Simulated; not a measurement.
MoS2: field-gradient calculation (part 3 of 3)

Continued. System: MoS2 (12 atoms in the cell). Method: DFT, r2SCAN, plane-wave PAW, default files, scalar-relativistic, frozen cores, spin-polarised; cutoff 500 eV, 10×10×1 k-mesh, Fermi–Dirac smearing of 0.02 eV, collinear spins. The structure derives from a Materials Project entry. It belongs to a series of runs on one base structure; here: functional r2SCAN.

Geometry of the input (Å; fractional positions):
```
3.1837  0.0000  0.0000
-1.5919  2.7572  0.0000
0.0000  0.0000  34.4792
Mo 0.6667  0.3333  0.9064
Mo 0.6667  0.3333  0.2791
Mo 0.3333  0.6667  0.7209
Mo 0.3333  0.6667  0.0936
S  0.3333  0.6667  0.9515
S  0.3333  0.6667  0.3241
S  0.6667  0.3333  0.7659
S  0.6667  0.3333  0.1386
S  0.3333  0.6667  0.8614
S  0.3333  0.6667  0.2341
S  0.6667  0.3333  0.6759
S  0.6667  0.3333  0.0485
```

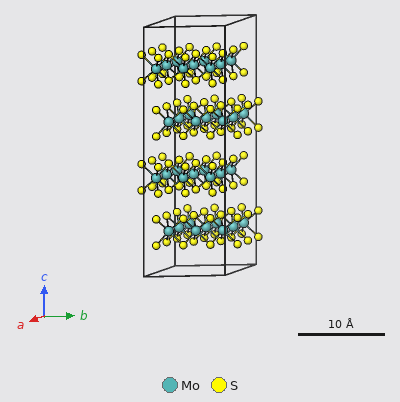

The input geometry (ball-and-stick view of the 3 × 3 repeat of the cell, with the vacuum cut short, seen slightly off an axis; bonded neighbours outside the cell are drawn too).

Log, continued
```
--- PAW observables at the nuclei: V_zz in 10²¹ V/m², potentials from the cell's mean, atoms counted from 1 ---
  atom   1  Mo V_zz =    -7.944261   η = 0.0000   by run symmetry: allowed   C_q = +4.2260 MHz
            electrostatic potential = -6345.214263 V   contact ρ = 594830.799618 e/Å³   contact ρ_s (e/Å³): all electrons -0.000010, valence -0.000013
  atom   2  Mo V_zz =    -7.971034   η = 0.0000   by run symmetry: allowed   C_q = +4.2403 MHz
            electrostatic potential = -6345.215430 V   contact ρ = 594830.814846 e/Å³   contact ρ_s (e/Å³): all electrons -0.000009, valence -0.000011
  atom   3  Mo V_zz =    -7.971034   η = 0.0000   by run symmetry: allowed   C_q = +4.2403 MHz
            electrostatic potential = -6345.215430 V   contact ρ = 594830.814846 e/Å³   contact ρ_s (e/Å³): all electrons -0.000009, valence -0.000011
  atom   4  Mo V_zz =    -7.944261   η = 0.0000   by run symmetry: allowed   C_q = +4.2260 MHz
            electrostatic potential = -6345.214263 V   contact ρ = 594830.799618 e/Å³   contact ρ_s (e/Å³): all electrons -0.000010, valence -0.000013
  atom   5  S  V_zz =    -5.628420   η = 0.0000   by run symmetry: allowed   C_q = +9.4450 MHz
            electrostatic potential = -1631.193580 V   contact ρ = 19741.463900 e/Å³   contact ρ_s (e/Å³): all electrons +0.000017, valence +0.000016
  atom   6  S  V_zz =    -5.830332   η = 0.0000   by run symmetry: allowed   C_q = +9.7838 MHz
            electrostatic potential = -1631.201179 V   contact ρ = 19741.314137 e/Å³   contact ρ_s (e/Å³): all electrons +0.000019, valence +0.000018
  atom   7  S  V_zz =    -5.608337   η = 0.0000   by run symmetry: allowed   C_q = +9.4113 MHz
            electrostatic potential = -1631.196222 V   contact ρ = 19741.469659 e/Å³   contact ρ_s (e/Å³): all electrons +0.000016, valence +0.000016
  atom   8  S  V_zz =    -5.606959   η = 0.0000   by run symmetry: allowed   C_q = +9.4090 MHz
            electrostatic potential = -1631.193707 V   contact ρ = 19741.478267 e/Å³   contact ρ_s (e/Å³): all electrons +0.000017, valence +0.000016
  atom   9  S  V_zz =    -5.606959   η = 0.0000   by run symmetry: allowed   C_q = +9.4090 MHz
            electrostatic potential = -1631.193707 V   contact ρ = 19741.478267 e/Å³   contact ρ_s (e/Å³): all electrons +0.000017, valence +0.000016
  atom  10  S  V_zz =    -5.608337   η = 0.0000   by run symmetry: allowed   C_q = +9.4113 MHz
            electrostatic potential = -1631.196222 V   contact ρ = 19741.469659 e/Å³   contact ρ_s (e/Å³): all electrons +0.000016, valence +0.000016
  atom  11  S  V_zz =    -5.830332   η = 0.0000   by run symmetry: allowed   C_q = +9.7838 MHz
            electrostatic potential = -1631.201179 V   contact ρ = 19741.314137 e/Å³   contact ρ_s (e/Å³): all electrons +0.000019, valence +0.000018
  atom  12  S  V_zz =    -5.628420   η = 0.0000   by run symmetry: allowed   C_q = +9.4450 MHz
            electrostatic potential = -1631.193580 V   contact ρ = 19741.463900 e/Å³   contact ρ_s (e/Å³): all electrons +0.000017, valence +0.000016
--- Band table (eV; the first three rows and the last of 28) ---
  k-point 0 ↑: bands = ["-57.5034", "-57.5034", "-57.5028", "-57.5028", "-30.8938", "-30.8938", "-30.8930", "-30.8930", "-30.6862", "-30.6862", "-30.6862", "-30.6862", "-30.6857", "-30.6857", "-30.6857", "-30.6857", "-9.5248", "-9.4899", "-9.4377", "-9.4013", "-8.1589", "-8.0932", "-8.0057", "-7.9488", "-0.8342", "-0.6708", "-0.4294", "-0.2421", "2.5212", "2.5212", "2.5229", "2.5229", "2.5254", "2.5254", "2.5272", "2.5272", "2.8310", "3.1958", "3.6684", "3.6684", "3.6744", "3.6744", "3.6830", "3.6830", "3.6885", "3.6885", "3.7176", "4.1989", "5.1229", "5.4255", "5.7221", "5.8869", "8.2668", "8.2668", "8.2708", "8.2708", "8.2778", "8.2778", "8.2808", "8.2808", "8.4946", "8.4946", "8.5208", "8.5208", "8.5535", "8.5535", "8.5728", "8.5728"]
  k-point 1 ↑: bands = ["-57.4995", "-57.4995", "-57.4989", "-57.4989", "-30.8859", "-30.8859", "-30.8852", "-30.8852", "-30.7250", "-30.7250", "-30.7245", "-30.7245", "-30.6949", "-30.6949", "-30.6944", "-30.6944", "-9.3715", "-9.3370", "-9.2853", "-9.2492", "-8.0944", "-8.0313", "-7.9478", "-7.8938", "-0.6633", "-0.5026", "-0.2631", "-0.0755", "2.1974", "2.2000", "2.2051", "2.2092", "2.4240", "2.6650", "2.6768", "2.6795", "2.6836", "2.6864", "2.9171", "3.0494", "3.4318", "3.4388", "3.4487", "3.4550", "3.8944", "3.9946", "4.2193", "4.5203", "5.0913", "5.3358", "5.5509", "5.6611", "8.1175", "8.1230", "8.1286", "8.1530", "8.1566", "8.2099", "8.2579", "8.2950", "8.3144", "8.3404", "8.3804", "8.4083", "8.5205", "8.5359", "8.5493", "8.5551"]
  k-point 2 ↑: bands = ["-57.4893", "-57.4893", "-57.4887", "-57.4887", "-30.8654", "-30.8654", "-30.8646", "-30.8646", "-30.8257", "-30.8257", "-30.8252", "-30.8252", "-30.7179", "-30.7179", "-30.7174", "-30.7174", "-8.9464", "-8.9137", "-8.8642", "-8.8295", "-7.9159", "-7.8607", "-7.7887", "-7.7427", "-0.2708", "-0.1274", "0.0903", "0.2626", "1.5231", "1.5312", "1.5530", "1.5872", "1.7548", "1.9245", "2.0876", "2.1731", "2.9175", "2.9255", "2.9377", "2.9460", "3.0950", "3.1015", "3.1100", "3.1152", "3.8767", "4.0020", "4.2110", "4.4228", "4.8330", "4.9171", "4.9777", "5.0028", "7.5581", "7.6781", "7.8466", "7.9540", "7.9852", "8.0147", "8.0297", "8.0588", "8.1643", "8.2879", "8.3893", "8.4457", "9.0400", "9.0685", "9.1037", "9.1248"]
  k-point 13 ↓: bands = ["-57.4580", "-57.4580", "-57.4574", "-57.4574", "-31.0013", "-31.0013", "-31.0008", "-31.0008", "-30.9129", "-30.9129", "-30.9124", "-30.9124", "-30.8025", "-30.8025", "-30.8017", "-30.8017", "-7.3122", "-7.3051", "-7.2945", "-7.2884", "-7.1988", "-7.1897", "-7.1804", "-7.1759", "-0.2713", "-0.2500", "-0.2187", "-0.1974", "0.2408", "0.2735", "0.3092", "0.3250", "1.3152", "1.3276", "1.3558", "1.3673", "1.6055", "1.6150", "1.6854", "1.7662", "2.0881", "2.2169", "2.3176", "2.3283", "3.1243", "3.1550", "3.2387", "3.3122", "5.1409", "5.1637", "5.1950", "5.2164", "7.1963", "7.2087", "7.2237", "7.2336", "8.3679", "8.5261", "8.7399", "8.8754", "8.8912", "8.9736", "8.9844", "9.0049", "10.3224", "10.3913", "10.4849", "10.5586"]
--- Löwdin populations: 12 sites ---
  site symbol       q [e]    m [muB]
     0     Mo     13.6317    -0.0000
     1     Mo     13.6298    -0.0000
     2     Mo     13.6298    -0.0000
     3     Mo     13.6317    -0.0000
     4      S      6.0834     0.0000
     5      S      6.0823     0.0000
     6      S      6.0842     0.0000
     7      S      6.0834     0.0000
     8      S      6.0834     0.0000
     9      S      6.0842     0.0000
    10      S      6.0823     0.0000
    11      S      6.0834     0.0000
  spilling = 0.007792 (of n_electrons = 104.000000)
```

File populations.tsv
```
# site	symbol	l	j	q_up	q_dn
# orbitals = lowdin
# n_electrons = 104.000000
# spilling = 0.007792
0	Mo	0_4S	-	0.983791	0.983791
0	Mo	0_5S	-	0.257407	0.257407
0	Mo	1_4P	-	2.996926	2.996926
0	Mo	2_4D	-	2.577724	2.577725
1	Mo	0_4S	-	0.983799	0.983799
1	Mo	0_5S	-	0.256789	0.256789
1	Mo	1_4P	-	2.996935	2.996935
1	Mo	2_4D	-	2.577377	2.577377
2	Mo	0_4S	-	0.983799	0.983799
2	Mo	0_5S	-	0.256789	0.256789
2	Mo	1_4P	-	2.996935	2.996935
2	Mo	2_4D	-	2.577377	2.577377
3	Mo	0_4S	-	0.983791	0.983791
3	Mo	0_5S	-	0.257407	0.257407
3	Mo	1_4P	-	2.996926	2.996926
3	Mo	2_4D	-	2.577724	2.577725
4	S	0_3S	-	0.882330	0.882330
4	S	1_3P	-	2.159357	2.159357
5	S	0_3S	-	0.881761	0.881761
5	S	1_3P	-	2.159404	2.159404
6	S	0_3S	-	0.882400	0.882400
6	S	1_3P	-	2.159709	2.159709
7	S	0_3S	-	0.882405	0.882405
7	S	1_3P	-	2.159301	2.159301
8	S	0_3S	-	0.882405	0.882405
8	S	1_3P	-	2.159301	2.159301
9	S	0_3S	-	0.882400	0.882400
9	S	1_3P	-	2.159709	2.159709
10	S	0_3S	-	0.881761	0.881761
10	S	1_3P	-	2.159404	2.159404
11	S	0_3S	-	0.882330	0.882330
11	S	1_3P	-	2.159357	2.159357
```

Summary

| quantity | value |
| --- | --- |
| outcome | converged |
| space group (tolerance 0.01 Å) | P-3m1 (164) |
| electrons treated | 104 |
| free energy | −27128.5929 eV |
| Fermi energy | 6.517 eV |
| gap on the k-point mesh | 1.31 eV |
| net moment of the cell | 0.00 μB |
| integrated absolute moment | 0.00 μB |
| pressure | 0.08 GPa |
| field gradient V_zz (10²¹ V/m²) | Mo −7.94, Mo −7.97, Mo −7.97, Mo −7.94, S −5.63, S −5.83, S −5.61, S −5.61 (the first 8 of 12 sites) |
| largest force (length of the vector), held atoms and coordinates included | 0.011 eV/Å |
| hardware | 1 thread of Intel Xeon @ 2.50GHz (Skylake/Cascade Lake), 32 GiB of memory available, shared host |
| wall time | 3.8 min |
| peak memory | 1.6 GiB |

Remarks

The program warns: the field gradients leave out spin–orbit coupling; starting moments were lost or changed; no lower state was ruled out; the exchange-correlation potential is rough where the density is thin.
